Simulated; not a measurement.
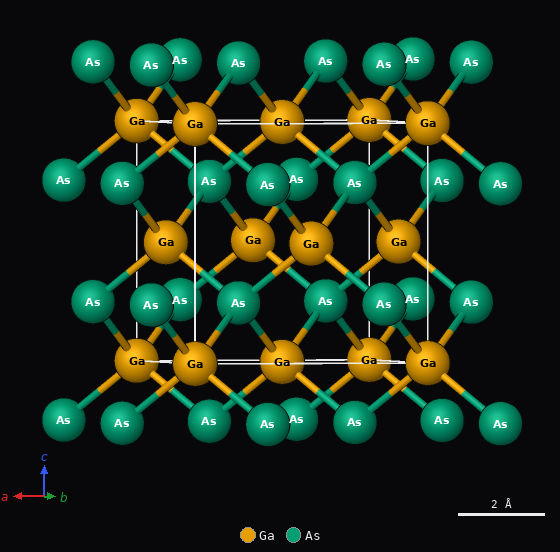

Reference structure: a symmetric starting cell of GaAs (made from another compound by putting As in place of P). Style: ball-and-stick. Shown: the conventional cell (4 times the calculation's cell), from a free direction. Lengths and directions refer to the drawn axes.

Level of theory: DFT PBE, scalar-relativistic, plane waves, PAW. (plane-wave cutoff 420 eV; k-point mesh 10 × 10 × 10; occupations gaussian; smearing width 0.01 eV; no spin polarisation)

Change: All lengths are scaled by +2.5 % (volume +7.7 %), the atoms keeping their fractional coordinates. No relaxation follows. The starting cell wasn't computed here and needn't be at equilibrium, so the pressure needn't be due to the change alone.

Question: Predict the response.

Answer: Among the bonded contacts that change: As–Ga 2.434 → 2.496 Å. The space group stays F-43m (No. 216). The pressure is −0.6 GPa (not all of it need come from the change, since the unchanged cell can be under pressure at this level too). All forces vanish by symmetry.

Drawn alike, the variant:

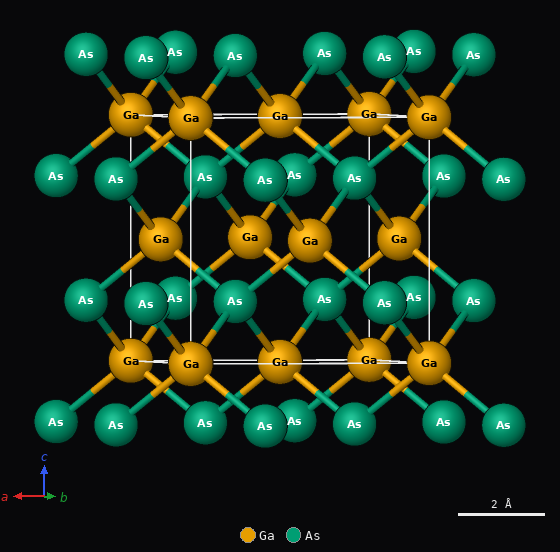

Run time: the PBE single point behind this (2 atoms in its input) needed 10 s of wall time on one thread (processor not recorded). Launch command: `dft run input.yaml --threads 1 --pin off --max-ram 1331MiB --backend cpu --events-out ev --progress --plain --runs-dir out`. The program was a development build.
